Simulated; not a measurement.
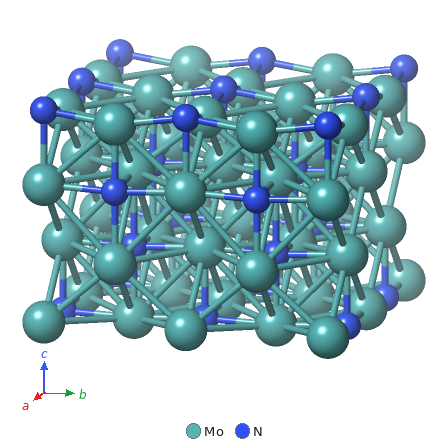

System: Au on a slab of content Mo₂N. The picture shows the clean slab (repeated in the plane, vacuum cut away).

The given structure:
```yaml
crystal:
  lattice:
    - [4.25340, 0.00000, 0.00000]
    - [0.00000, 4.25340, 0.00000]
    - [0.00000, 0.00000, 23.19360]
  atoms:
    - { symbol: Mo, position: [0.50000, 0.50000, 0.36648] }
    - { symbol: N, position: [0.50000, 0.00000, 0.37018] }
    - { symbol: Mo, position: [0.00000, 0.00000, 0.37388] }
    - { symbol: Mo, position: [0.00000, 0.50000, 0.45303] }
    - { symbol: N, position: [0.50000, 0.50000, 0.45673] }
    - { symbol: Mo, position: [0.50000, 0.00000, 0.46042] }
    - { symbol: Mo, position: [0.00000, 0.00000, 0.54896] }
    - { symbol: N, position: [0.00000, 0.50000, 0.54445] }
    - { symbol: Mo, position: [0.50000, 0.50000, 0.55368] }
    - { symbol: Mo, position: [0.50000, 0.00000, 0.62628] }
    - { symbol: N, position: [0.00000, 0.00000, 0.64348] }
    - { symbol: Mo, position: [0.00000, 0.50000, 0.63067] }
```

Computed with an electronic-structure code: adsorption at several starting sites on a slab cut from the named crystal, one adsorbate a surface cell, the lower planes held, the adsorption energy counts from the clean slab and the free, spin-polarised adsorbate, negative where bound, plane waves with PAW datasets, Γ-centred k mesh. Level: PBE, no spin polarisation.

```tsv
setting	value
crystal formula	Mo2N
crystal space group number	141
Miller index h	0
Miller index k	0
Miller index l	1
top plane	Mo2N
bottom plane	Mo2N
planes	4
surface cell	(1, 1)
slab thickness as cut	6.19 Å
vacuum	17 Å
surface area	18.09 Å²
wave cutoff	420 eV
k mesh	7×7×1
occupations	Gaussian
smearing width	0.1 eV
boundary	dipole corrected
adsorbate	Au
```

Sites are named by a rule of distances and placed in fractions of the cell vectors a and b; the slab's top layers relax too; key: 1 = top site at (0.00, 0.00); 2 = hollow site at (0.25, 0.25).

What does the calculation give for the adsorption energy of each starting site?

The adsorbate slid sideways from no. 2 (by 1.5 Å). Among these starts the lowest is no. 2, at −3.507 eV; no. 1 is 1.847 eV higher.

```json
{"starting site": "no. 1", "adsorption energy (eV)": "-1.660", "height over highest slab atom (Å)": "2.378", "lateral move (Å)": "0.0", "dipole change (e Å)": "-0.139"}
{"starting site": "no. 2", "adsorption energy (eV)": "-3.507", "height over highest slab atom (Å)": "1.734", "lateral move (Å)": "1.5", "dipole change (e Å)": "-0.061"}
```

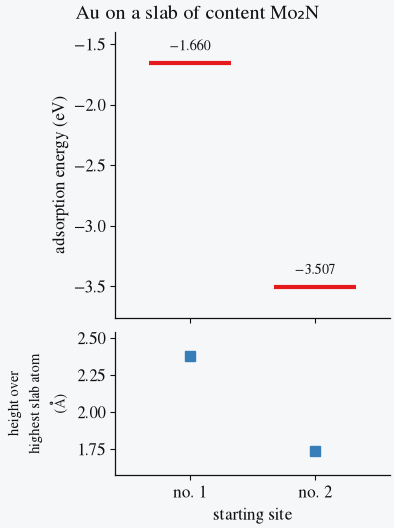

Note: no spin polarisation, a magnetic state may lie lower; xc potential rough in thin density.

Timing: 3 timed runs behind this (PBE relaxation; inputs of 12 to 13 atoms) took 3.7 to 12 min of wall time each, on 2 threads of Arm Neoverse V1 or Arm Neoverse V2. Launch command: `dft run input.yaml --threads 2 --pin off --max-ram 5120MiB --backend cpu --events-out ev --progress --plain --runs-dir out`. The hosts were shared, and the program was a development build.
